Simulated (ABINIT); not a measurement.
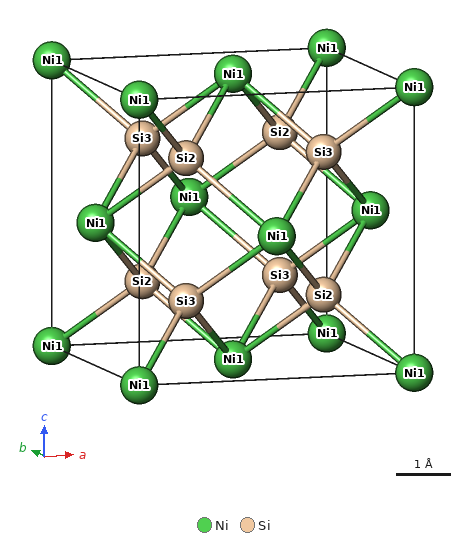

Fig. 1: The structure (ball-and-stick view of the cell 4 times as large as that of the calculation, set on its symmetry axes, seen slightly off an axis; atoms are numbered from 1 in the order of the input). An atom can appear more than once, as a periodic image. Near neighbours in the periodic cell (some may lie outside the picture): Ni has 8 Si at 2.34 Å; Si has 4 Ni at 2.34 Å.

# NiSi$_{2}$: single-point calculation

- system: NiSi$_{2}$ (3 atoms in the cell)
- method: Kohn-Sham DFT of a periodic cell, PBEsol, JTH PAW PBE v2.0, spin-polarised (ABINIT 10.8.3)

The structure derives from an entry of the Crystallography Open Database.

## Log
```
.Version 10.8.3 of ABINIT
 Symmetries : space group Fm -3 m (#225); Bravais cF (face-center cubic)
================================================================================
 Values of the parameters that define the memory need of the present run
     intxc =       0    ionmov =       0      iscf =      17    lmnmax =      18
     lnmax =       6     mgfft =      45  mpssoang =       3    mqgrid =    3001
     natom =       3  nloc_mem =       2    nspden =       2   nspinor =       1
    nsppol =       2      nsym =      48    n1xccc =       1    ntypat =       2
    occopt =       3   xclevel =       2
       mpw =        3362          nfft =       91125          nkpt =          35
 PAW method is used; the additional fine FFT grid is defined by:
   mgfftf=        54    nfftf =    157464
================================================================================
================================================================================

--------------------------------------------------------------------------------
------------- Echo of variables that govern the present computation ------------
--------------------------------------------------------------------------------
 -outvars: echo values of preprocessed input variables --------
            acell      1.0000000000E+00  1.0000000000E+00  1.0000000000E+00 Bohr
              amu      5.86900000E+01  2.80855000E+01
             ecut      4.10000000E+01 Hartree
              ixc     -116133
         kptrlatt        9    0    0      0    9    0      0    0    9
          kptrlen      6.50133313E+01
            natom           3
            nband          18
            ngfft          45      45      45
          ngfftdg          54      54      54
             nkpt          35
           nspden           2
           nsppol           2
            nstep         100
             nsym          48
           ntypat           2
           occopt           3
        pawecutdg      6.30000000E+01 Hartree
         pawxcdev           0
           prtden           0
        prtebands           0
           prteig           0
            prtwf           0
            rprim      0.0000000000E+00  5.1079297149E+00  5.1079297149E+00
                       5.1079297149E+00  0.0000000000E+00  5.1079297149E+00
                       5.1079297149E+00  5.1079297149E+00  0.0000000000E+00
          spgroup         225
           spinat      0.0000000000E+00  0.0000000000E+00  1.0000000000E+00
                       0.0000000000E+00  0.0000000000E+00  0.0000000000E+00
                       0.0000000000E+00  0.0000000000E+00  0.0000000000E+00
           tolvrs      1.00000000E-09
           tsmear      1.83746611E-03 Hartree
            typat      1  2  2
           useylm           1
           xangst      0.0000000000E+00  0.0000000000E+00  0.0000000000E+00
                       4.0544999973E+00  4.0544999973E+00  4.0544999973E+00
                       1.3514999991E+00  1.3514999991E+00  1.3514999991E+00
            xcart      0.0000000000E+00  0.0000000000E+00  0.0000000000E+00
                       7.6618945724E+00  7.6618945724E+00  7.6618945724E+00
                       2.5539648575E+00  2.5539648575E+00  2.5539648575E+00
             xred      0.0000000000E+00  0.0000000000E+00  0.0000000000E+00
                       7.5000000000E-01  7.5000000000E-01  7.5000000000E-01
                       2.5000000000E-01  2.5000000000E-01  2.5000000000E-01
            znucl       28.00000   14.00000

================================================================================

 chkinp: Checking input parameters for consistency.

================================================================================
== DATASET  1 ==================================================================

--- !DatasetInfo
iteration_state: {dtset: 1, }
dimensions: {natom: 3, nkpt: 35, mband: 18, nsppol: 2, nspinor: 1, nspden: 2, mpw: 3362, }
cutoff_energies: {ecut:  41.0, pawecutdg:  63.0, }
electrons: {nelect:   2.60000000E+01, charge:   0.00000000E+00, occopt:   3.00000000E+00, tsmear:   1.83746611E-03, }
meta: {optdriver: 0, ionmov: 0, optcell: 0, iscf: 17, paral_kgb: 0, }
...

 Real(R)+Recip(G) space primitive vectors, cartesian coordinates (Bohr,Bohr^-1):
 R(1)=  0.0000000  5.1079297  5.1079297  G(1)= -0.0978870  0.0978870  0.0978870
 R(2)=  5.1079297  0.0000000  5.1079297  G(2)=  0.0978870 -0.0978870  0.0978870
 R(3)=  5.1079297  5.1079297  0.0000000  G(3)=  0.0978870  0.0978870 -0.0978870
 Unit cell volume ucvol=  2.6654144E+02 bohr^3
 Angles (23,13,12)=  6.00000000E+01  6.00000000E+01  6.00000000E+01 degrees

 Coarse grid specifications (used for wave-functions):

 getcut: wavevector=  0.0000  0.0000  0.0000  ngfft=  45  45  45
         ecut(hartree)=     41.000   => boxcut(ratio)=   2.11318

 Fine grid specifications (used for densities):

 getcut: wavevector=  0.0000  0.0000  0.0000  ngfft=  54  54  54
         ecut(hartree)=     63.000   => boxcut(ratio)=   2.09289

--- Pseudopotential description ------------------------------------------------
- pspini: atom type   1  psp file is ./Ni.GGA_PBE-JTH.xml
 Pseudopotential format is: paw10
 basis_size (lnmax)=  6 (lmn_size= 18), orbitals=   0   0   1   1   2   2
 Spheres core radius: rc_sph= 1.81432190
 Shapefunction is SIN type: shapef(r)=[sin(pi*r/rshp)/(pi*r/rshp)]**2
 Radius for shape functions =  1.60094920
 Compensation charge density is not taken into account in XC energy/potential

- pspini: atom type   2  psp file is ./Si.GGA_PBE-JTH.xml
 Pseudopotential format is: paw10
 basis_size (lnmax)=  4 (lmn_size=  8), orbitals=   0   0   1   1
 Spheres core radius: rc_sph= 1.90944987
 Shapefunction is BESSEL type: shapef(r,l)=aa(1,l)*jl(q(1,l)*r)+aa(2,l)*jl(q(2,l)*r)
 Radius for shape functions =  1.60149249
 Compensation charge density is not taken into account in XC energy/potential

   8.17877019E+02                                ecore*ucvol(ha*bohr**3)
--------------------------------------------------------------------------------

================================================================================

--- !BeginCycle
iteration_state: {dtset: 1, }
solver: {iscf: 17, nstep: 100, nline: 4, wfoptalg: 10, }
tolerances: {tolvrs: 1.00E-09, }
...

     iter   Etot(hartree)      deltaE(h)  residm     nres2   difmagsph maxmagsph
 ETOT  1  -175.89814858562    -1.759E+02 6.844E+00 1.759E+02 1.832E-01 1.832E-01
 ETOT  2  -179.53791486383    -3.640E+00 1.827E-01 7.597E+02 1.607E-01 2.249E-02
 ETOT  3  -178.84256221739     6.954E-01 9.604E-02 7.042E+01 4.102E-02 6.351E-02
 ETOT  4  -178.78021139203     6.235E-02 6.794E-02 4.523E+00 2.442E-02 8.793E-02
 ETOT  5  -178.78406103231    -3.850E-03 1.006E-02 1.387E+01 4.664E-02 4.129E-02
 ETOT  6  -178.78931003075    -5.249E-03 1.015E-02 3.084E+01 1.920E-02 2.209E-02
 ETOT  7  -178.77781196998     1.150E-02 5.327E-03 2.020E-01 2.302E-02 1.281E-03
 ETOT  8  -178.77926660502    -1.455E-03 1.615E-03 1.435E+00 1.695E-03 2.629E-03
 ETOT  9  -178.77923809928     2.851E-05 5.781E-04 4.315E-01 2.529E-03 2.694E-04
 ETOT 10  -178.77917766161     6.044E-05 2.412E-03 2.482E-02 1.313E-04 1.381E-04
 ETOT 11  -178.77924157314    -6.391E-05 2.353E-03 1.244E-03 9.767E-05 4.038E-05
 ETOT 12  -178.77926159967    -2.003E-05 1.955E-03 5.321E-04 2.278E-04 2.030E-04
 ETOT 13  -178.77926678177    -5.182E-06 2.019E-03 3.401E-04 3.898E-05 1.641E-04
 ETOT 14  -178.77926855677    -1.775E-06 8.731E-04 1.405E-04 3.082E-05 1.879E-04
 ETOT 15  -178.77926935322    -7.965E-07 6.320E-04 4.519E-05 1.083E-04 7.957E-05
 ETOT 16  -178.77926979740    -4.442E-07 2.182E-04 6.532E-06 2.745E-05 5.212E-05
 ETOT 17  -178.77927004353    -2.461E-07 1.451E-04 5.363E-06 2.285E-05 2.927E-05
 ETOT 18  -178.77927018480    -1.413E-07 1.196E-04 3.452E-07 3.681E-06 3.295E-05
 ETOT 19  -178.77927026518    -8.038E-08 3.232E-05 6.188E-07 1.552E-05 1.743E-05
 ETOT 20  -178.77927031279    -4.761E-08 7.351E-05 5.537E-07 9.613E-06 7.816E-06
 ETOT 21  -178.77927034135    -2.857E-08 1.302E-05 3.186E-08 5.663E-06 2.153E-06
 ETOT 22  -178.77927035863    -1.728E-08 4.456E-05 3.399E-07 3.257E-07 1.827E-06
 ETOT 23  -178.77927036916    -1.053E-08 8.817E-06 1.741E-09 7.051E-07 1.122E-06
 ETOT 24  -178.77927037560    -6.434E-09 2.676E-05 1.854E-07 6.989E-07 4.232E-07
 ETOT 25  -178.77927037954    -3.942E-09 5.893E-06 6.787E-09 3.817E-07 4.156E-08
 ETOT 26  -178.77927038195    -2.410E-09 1.658E-05 1.136E-07 1.447E-07 1.863E-07
 ETOT 27  -178.77927038344    -1.490E-09 3.903E-06 1.266E-08 4.930E-07 3.067E-07
 ETOT 28  -178.77927038435    -9.122E-10 1.071E-05 6.472E-08 8.349E-08 2.232E-07
 ETOT 29  -178.77927038491    -5.581E-10 2.568E-06 2.097E-08 6.241E-09 2.235E-07
 ETOT 30  -178.77927038526    -3.541E-10 6.913E-06 5.032E-08 5.395E-08 2.775E-07
 ETOT 31  -178.77927038547    -2.077E-10 1.683E-06 3.070E-08 2.347E-07 4.279E-08
 ETOT 32  -178.77927038561    -1.337E-10 4.457E-06 5.280E-08 5.849E-09 3.694E-08
 ETOT 33  -178.77927038569    -8.265E-11 1.490E-06 3.546E-08 3.891E-09 4.083E-08
 ETOT 34  -178.77927038574    -4.820E-11 2.872E-06 5.060E-08 1.260E-08 2.823E-08
 ETOT 35  -178.77927038577    -3.115E-11 1.487E-06 4.041E-08 1.527E-09 2.670E-08
 ETOT 36  -178.77927038579    -1.759E-11 1.851E-06 4.830E-08 2.168E-08 4.838E-08
 ETOT 37  -178.77927038580    -1.634E-11 1.483E-06 3.013E-08 1.368E-07 8.837E-08
 ETOT 38  -178.77927038580    -2.757E-12 1.192E-06 2.734E-08 6.416E-08 2.422E-08
 ETOT 39  -178.77927038582    -1.160E-11 1.477E-06 2.024E-08 2.390E-08 0.000E+00
 ETOT 40  -178.77927038582    -2.728E-12 8.313E-07 2.565E-08 0.000E+00 0.000E+00
 ETOT 41  -178.77927038581     5.656E-12 1.470E-06 1.809E-08 1.857E-08 1.421E-08
 ETOT 42  -178.77927038582    -5.258E-12 8.101E-07 2.044E-08 3.327E-08 1.906E-08
 ETOT 43  -178.77927038582    -7.674E-13 1.461E-06 1.360E-08 1.246E-08 0.000E+00
 ETOT 44  -178.77927038582    -2.643E-12 7.893E-07 3.981E-10 1.504E-08 2.164E-08

 At SCF step   44       nres2   =  3.98E-10 < tolvrs=  1.00E-09 =>converged.

 Cartesian components of stress tensor (hartree/bohr^3)
  sigma(1 1)=  2.00653157E-05  sigma(3 2)=  0.00000000E+00
  sigma(2 2)=  2.00653157E-05  sigma(3 1)=  0.00000000E+00
  sigma(3 3)=  2.00653157E-05  sigma(2 1)=  0.00000000E+00

--- !ResultsGS
iteration_state: {dtset: 1, }
comment   : Summary of ground state results
lattice_vectors:
- [  0.0000000,   5.1079297,   5.1079297, ]
- [  5.1079297,   0.0000000,   5.1079297, ]
- [  5.1079297,   5.1079297,   0.0000000, ]
lattice_lengths: [   7.22370,    7.22370,    7.22370, ]
lattice_angles: [ 60.000,  60.000,  60.000, ] # degrees, (23, 13, 12)
lattice_volume:   2.6654144E+02
convergence: {deltae: -2.643E-12, res2:  3.981E-10, residm:  7.893E-07, diffor: null, }
etotal    :  -1.78779270E+02
entropy   :   0.00000000E+00
fermie    :   3.83712874E-01
cartesian_stress_tensor: # hartree/bohr^3
- [  2.00653157E-05,   0.00000000E+00,   0.00000000E+00, ]
- [  0.00000000E+00,   2.00653157E-05,   0.00000000E+00, ]
- [  0.00000000E+00,   0.00000000E+00,   2.00653157E-05, ]
pressure_GPa:  -5.9034E-01
xred      :
- [  0.0000E+00,   0.0000E+00,   0.0000E+00, Ni]
- [  7.5000E-01,   7.5000E-01,   7.5000E-01, Si]
- [  2.5000E-01,   2.5000E-01,   2.5000E-01, Si]
cartesian_forces: # hartree/bohr
- [ -0.00000000E+00,  -0.00000000E+00,  -0.00000000E+00, ]
- [ -0.00000000E+00,  -0.00000000E+00,  -0.00000000E+00, ]
- [ -0.00000000E+00,  -0.00000000E+00,  -0.00000000E+00, ]
force_length_stats: {min:   0.00000000E+00, max:   0.00000000E+00, mean:   0.00000000E+00, }
...

 Integrated electronic and magnetization densities in atomic spheres:
 ------------------------------------------------------------------------------------------------------------
 Radius=ratsph(iatom), smearing ratsm=  0.0000. Diff(up-dn)=approximate z local magnetic moment.
    Atom    Radius    up_density   dn_density  Total(up+dn)  Diff(up-dn)
    1 Ni   1.81432     7.979731     7.979731     15.959461     0.000000
    2 Si   1.90945     0.749193     0.749193      1.498385     0.000000
    3 Si   1.90945     0.749193     0.749193      1.498385     0.000000
 ------------------------------------------------------------------------------------------------------------
  Sum:                 9.478116     9.478116     18.956231     0.000000
 Total magnetization (from the atomic spheres):                0.000000
 Total magnetization (exact up - dn):                          0.000000

================================================================================

 ----iterations are completed or convergence reached----

 Mean square residual over all n,k,spin=   16.924E-10; max=  78.928E-08
 reduced coordinates (array xred) for    3 atoms
       0.000000000000      0.000000000000      0.000000000000
       0.750000000000      0.750000000000      0.750000000000
       0.250000000000      0.250000000000      0.250000000000
 rms dE/dt=  0.0000E+00; max dE/dt=  0.0000E+00; dE/dt below (all hartree)
    1       0.000000000000      0.000000000000      0.000000000000
    2       0.000000000000      0.000000000000      0.000000000000
    3       0.000000000000      0.000000000000      0.000000000000

 cartesian coordinates (angstrom) at end:
    1      0.00000000000000     0.00000000000000     0.00000000000000
    2      4.05449999727839     4.05449999727839     4.05449999727839
    3      1.35149999909280     1.35149999909280     1.35149999909280

 cartesian forces (hartree/bohr) at end:
    1     -0.00000000000000    -0.00000000000000    -0.00000000000000
    2     -0.00000000000000    -0.00000000000000    -0.00000000000000
    3     -0.00000000000000    -0.00000000000000    -0.00000000000000
 frms,max,avg= 0.0000000E+00 0.0000000E+00   0.000E+00  0.000E+00  0.000E+00 h/b

 cartesian forces (eV/Angstrom) at end:
    1     -0.00000000000000    -0.00000000000000    -0.00000000000000
    2     -0.00000000000000    -0.00000000000000    -0.00000000000000
    3     -0.00000000000000    -0.00000000000000    -0.00000000000000
 frms,max,avg= 0.0000000E+00 0.0000000E+00   0.000E+00  0.000E+00  0.000E+00 e/A
 length scales=  1.000000000000  1.000000000000  1.000000000000 bohr
              =  0.529177210544  0.529177210544  0.529177210544 angstroms
 Fermi (or HOMO) energy (hartree) =   0.38371   Average Vxc (hartree)=  -0.43292
 Magnetization (Bohr magneton)=  1.01732667E-08
 Total spin up =  1.30000000E+01   Total spin down =  1.30000000E+01
 Eigenvalues (hartree) for nkpt=  35  k points, SPIN UP:
 kpt#   1, nband= 18, wtk=  0.00137, kpt=  0.0000  0.0000  0.0000 (reduced coord)
  -3.45135   -2.00131   -2.00131   -2.00131   -0.12787    0.19050    0.19050    0.19050
   0.25369    0.25369    0.37148    0.44604    0.44604    0.44604    0.46646    0.46646
   0.46646    0.55486
      occupation numbers for kpt#   1
   1.00000    1.00000    1.00000    1.00000    1.00000    1.00000    1.00000    1.00000
   1.00000    1.00000    0.99872    0.00000    0.00000    0.00000    0.00000    0.00000
   0.00000    0.00000
 prteigrs : prtvol=0 or 1, do not print more k-points.

 Eigenvalues (hartree) for nkpt=  35  k points, SPIN DOWN:
 kpt#   1, nband= 18, wtk=  0.00137, kpt=  0.0000  0.0000  0.0000 (reduced coord)
  -3.45135   -2.00131   -2.00131   -2.00131   -0.12787    0.19050    0.19050    0.19050
   0.25369    0.25369    0.37148    0.44604    0.44604    0.44604    0.46646    0.46646
   0.46646    0.55486
      occupation numbers for kpt#   1
   1.00000    1.00000    1.00000    1.00000    1.00000    1.00000    1.00000    1.00000
   1.00000    1.00000    0.99872    0.00000    0.00000    0.00000    0.00000    0.00000
   0.00000    0.00000
 prteigrs : prtvol=0 or 1, do not print more k-points.

--- !EnergyTerms
iteration_state     : {dtset: 1, }
comment             : Components of total free energy in Hartree
kinetic             :  3.21502980241105E+01
hartree             :  6.47860564613779E+01
xc                  : -1.14855560945608E+01
Ewald energy        : -9.28967319446008E+01
psp_core            :  3.06847981853420E+00
local_psp           : -1.72137103883237E+02
PAW spherical_terms : -2.26443428362612E+00
internal            : -1.78778991902002E+02
'-kT*entropy'       : -2.78325279511171E-04
total_energy        : -1.78779270227281E+02
total_energy_eV     : -4.86483177492916E+03
...

--- !EnergyTermsDC
iteration_state     : {dtset: 1, }
comment             : '"Double-counting" decomposition of free energy'
band_energy         : -1.53423980991931E+01
Ewald energy        : -9.28967319446008E+01
psp_core            :  3.06847981853420E+00
xc_dc               : -6.40124471108756E+01
PAW spherical_terms : -9.59589472440658E+00
internal            : -1.78778992060542E+02
'-kT*entropy'       : -2.78325279511171E-04
total_energy_dc     : -1.78779270385821E+02
total_energy_dc_eV  : -4.86483177924326E+03
...

--- !EnergyTermsWithPAWCore
iteration_state     : {dtset: 1, }
comment             : 'Components of total free energy, including PAW core contributions'
Total energy        : -2.09858830437102E+03
Total energy DC     : -2.09858830452956E+03
Total energy (eV)   : -5.71054969215381E+04
Total energy DC (eV): -5.71054969258522E+04
...

 Cartesian components of stress tensor (hartree/bohr^3)
  sigma(1 1)=  2.00653157E-05  sigma(3 2)=  0.00000000E+00
  sigma(2 2)=  2.00653157E-05  sigma(3 1)=  0.00000000E+00
  sigma(3 3)=  2.00653157E-05  sigma(2 1)=  0.00000000E+00

-Cartesian components of stress tensor (GPa)         [Pressure= -5.9034E-01 GPa]
- sigma(1 1)=  5.90341971E-01  sigma(3 2)=  0.00000000E+00
- sigma(2 2)=  5.90341971E-01  sigma(3 1)=  0.00000000E+00
- sigma(3 3)=  5.90341971E-01  sigma(2 1)=  0.00000000E+00

== END DATASET(S) ==============================================================
================================================================================

 -outvars: echo values of variables after computation  --------
            acell      1.0000000000E+00  1.0000000000E+00  1.0000000000E+00 Bohr
           etotal     -1.7877927039E+02
            fcart     -0.0000000000E+00 -0.0000000000E+00 -0.0000000000E+00
                      -0.0000000000E+00 -0.0000000000E+00 -0.0000000000E+00
                      -0.0000000000E+00 -0.0000000000E+00 -0.0000000000E+00
            rprim      0.0000000000E+00  5.1079297149E+00  5.1079297149E+00
                       5.1079297149E+00  0.0000000000E+00  5.1079297149E+00
                       5.1079297149E+00  5.1079297149E+00  0.0000000000E+00
           strten      2.0065315740E-05  2.0065315740E-05  2.0065315740E-05
                       0.0000000000E+00  0.0000000000E+00  0.0000000000E+00
           xangst      0.0000000000E+00  0.0000000000E+00  0.0000000000E+00
                       4.0544999973E+00  4.0544999973E+00  4.0544999973E+00
                       1.3514999991E+00  1.3514999991E+00  1.3514999991E+00
             xred      0.0000000000E+00  0.0000000000E+00  0.0000000000E+00
                       7.5000000000E-01  7.5000000000E-01  7.5000000000E-01
                       2.5000000000E-01  2.5000000000E-01  2.5000000000E-01
 Calculation completed.
```

The run was set up as follows.

## Input
```
pp_dirpath "./"
pseudos "Ni.GGA_PBE-JTH.xml, Si.GGA_PBE-JTH.xml"

acell 3*1.0
rprim
     0.0000000000     5.1079297149     5.1079297149
     5.1079297149     0.0000000000     5.1079297149
     5.1079297149     5.1079297149     0.0000000000
ntypat 2
znucl 28 14
natom 3
typat 1 2 2
xred
     0.0000000000     0.0000000000     0.0000000000
     0.7500000000     0.7500000000     0.7500000000
     0.2500000000     0.2500000000     0.2500000000

ecut 41.0
pawecutdg 63.0
pawxcdev 0

kptopt 1
ngkpt 9 9 9
nshiftk 1
shiftk 0.0 0.0 0.0

ixc -116133

nband 18
occopt 3
tsmear 0.05 eV

nsppol 2
spinat
     0.0000000000     0.0000000000     1.0000000000
     0.0000000000     0.0000000000     0.0000000000
     0.0000000000     0.0000000000     0.0000000000

nstep 100
tolvrs 1.0e-9

iomode 3
prtwf 0
prtden 0
prteig 0
prtebands 0
```

Launched with:
```bash
abinit run.abi > log 2>&1
```

## Key numbers

```csv
quantity,value
outcome,converged
space group (tolerance 0.01 Å),Fm-3m (225)
electrons treated,26
free energy,−4864.8318 eV
Fermi energy,10.441 eV
gap on the k-point mesh,none (metallic)
net moment of the cell,0.00 μB
pressure,−0.59 GPa
largest force (length of the vector),under 0.001 eV/Å
hardware,"1 thread of Arm Neoverse V2, 24 GiB of memory available, shared host"
wall time,9.2 min
peak memory,0.28 GiB
```
